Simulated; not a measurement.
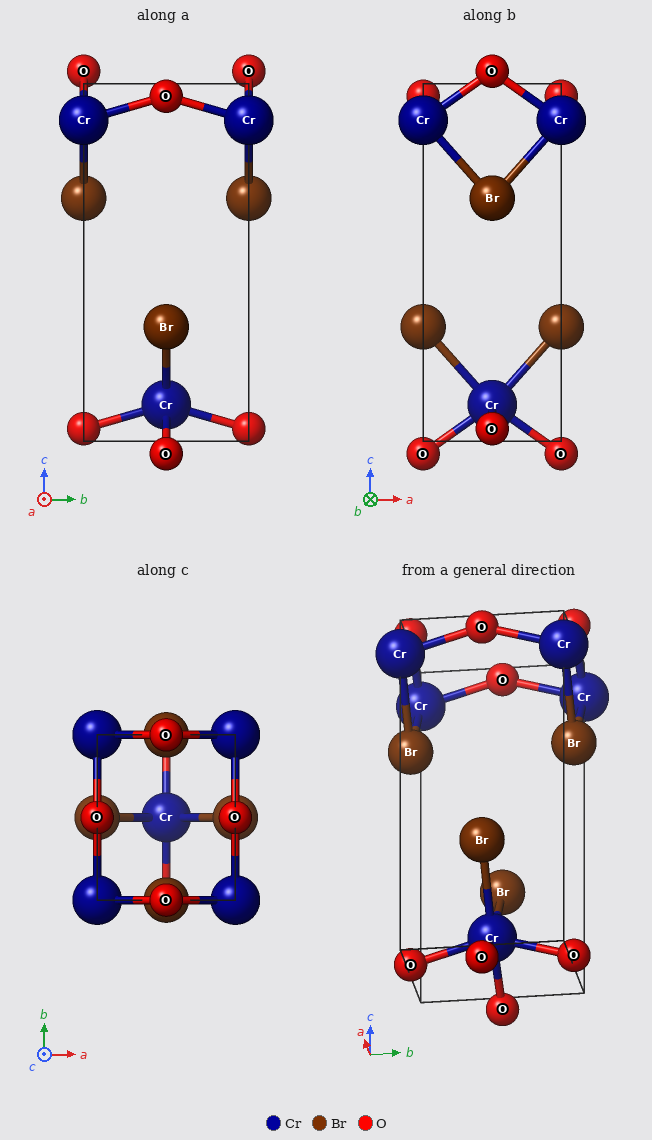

Crystal structure, ball-and-stick style, seen along the a axis, along the b axis, along the c axis and from a general direction. The parallelepiped is the conventional unit cell.

Size of the cell: a = 3.23 Å, b = 3.86 Å, c = 8.36 Å, α = 90.00°, β = 90.00°, γ = 90.00°.

Question: Determine the stoichiometry.

Answer: CrBrO. The cell holds 2 Cr, 2 Br, 2 O, counting shared atoms by their share.

Question: Identify the space group.

Answer: Pmmn (No. 59), with Cr on 2a, Br on 2b and O on 2b.

Question: Which atoms are bonded to Cr?

Answer: Each Cr has four O and two Br (about 2.0 Å to O, 2.4 Å to Br). Some metal-metal contacts may not be counted.

Question: What kind of network do the bonds form?

Answer: The contacts within bonding distance build CrBrO layers parallel to (001).

The model was built from a structure as deposited in the Crystallography Open Database. Earlier steps of the study may have refined or changed the cell and positions. An electronic-structure calculation with the program was run on it.

At this level of theory the cell isn't at rest (compressed, at 6 GPa and forces up to 1.4 eV/Å), so its distances can differ from those at equilibrium, the more so the softer the solid.

Cost: the PBE+U+D3(BJ) single point behind this (6 atoms in its input) took 34 s of wall time on one thread (processor not recorded). The program was a development build.
